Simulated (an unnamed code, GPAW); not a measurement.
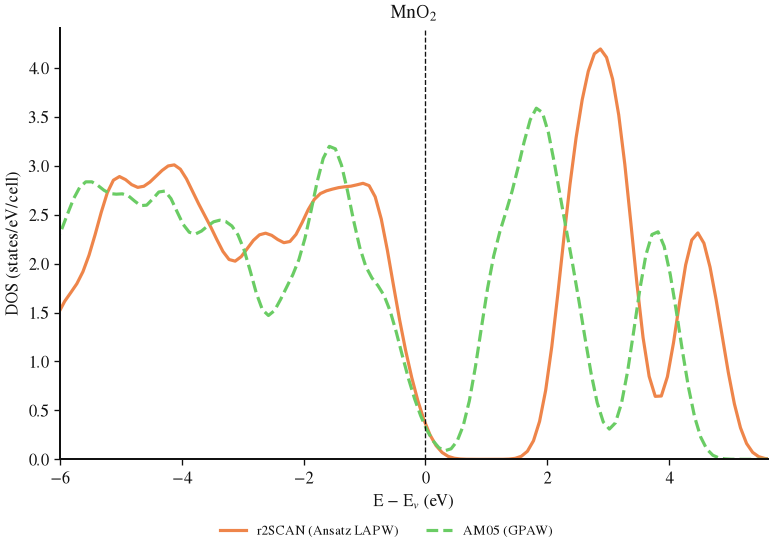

Total densities of states of CdI2-type MnO2, space group P-3m1, 3 atoms in the cell (a = 2.857 Å, c = 4.601 Å (hexagonal axes)), by two methods on the same cell. The DOS curves are built from the levels of the k mesh with Gaussians 0.55 eV wide, which also blur the band edges; ripples of that width can come from the mesh. Each is counted from its own valence-band top.

**How do the methods compare?**

r2SCAN (unnamed-code LAPW) gives a gap of 1.94 eV and AM05 (GPAW) gives a gap of 0.63 eV.

Settings. r2SCAN (unnamed-code LAPW): all-electron LAPW, collinear spin, ferromagnetic start, no spin-orbit coupling, 11×11×6 k mesh, Fermi-Dirac smearing of 0.05 eV (unnamed code). AM05 (GPAW): PAW data sets generated in the run's folder for this functional, collinear spin, ferromagnetic start, no spin-orbit coupling, 9×9×5 k mesh, 650 eV cutoff, Fermi-Dirac smearing of 0.05 eV (GPAW 26.7.0).

Gaps are the smallest over all k points computed. The two runs differ in program as well. The run ends ferromagnetic, with 3.00 μB a cell. A cell with one magnetic atom can't hold antiferromagnetic order, which such compounds often take. LDA, GGA and most meta-GGA functionals understate gaps. Most measured crystals of this composition in the Crystallography Open Database have another space group (No. 136). An odd mesh through Γ misses points on the zone boundary, where band edges often lie.

Wall-clock times with 3 atoms in the input: r2SCAN band structure in the unnamed code, 37 s on 4 threads of Arm Neoverse V1. The hosts were shared, and the unnamed code was a development build.
